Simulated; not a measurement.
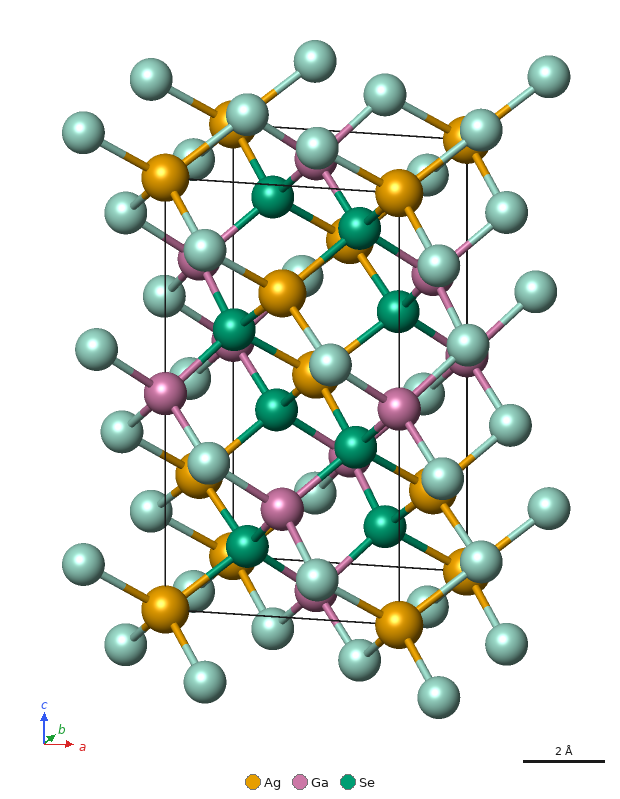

The figure gives a ball-and-stick picture of the atoms, viewed slightly off an axis. Lines trace the edges of the conventional unit cell. Bonded neighbours in the next cells are drawn too, in fainter colours.

The composition is GaAgSe$_{2}$.

Q: Which known structure type is this?

A: Chalcopyrite.

Q: What is Ag bonded to?

A: Four Se in a distorted tetrahedral arrangement at about 2.6 Å.

Q: Is the bonded network molecular, chain-like, layered or three-dimensional?

A: The bonds build a three-dimensional framework.

Origin of the cell: a structure as deposited in the Crystallography Open Database, scaled to 103.9 % of the listed volume. The atoms were relaxed in a fixed cell with DFT, PAW plane waves, PBE.

Cost: the run behind this (8 atoms in its input) needed 99 s (wall time) on 2 threads of Arm Neoverse V2, with a peak memory of 0.74 GiB. The host was shared with other jobs. The program was a development build.
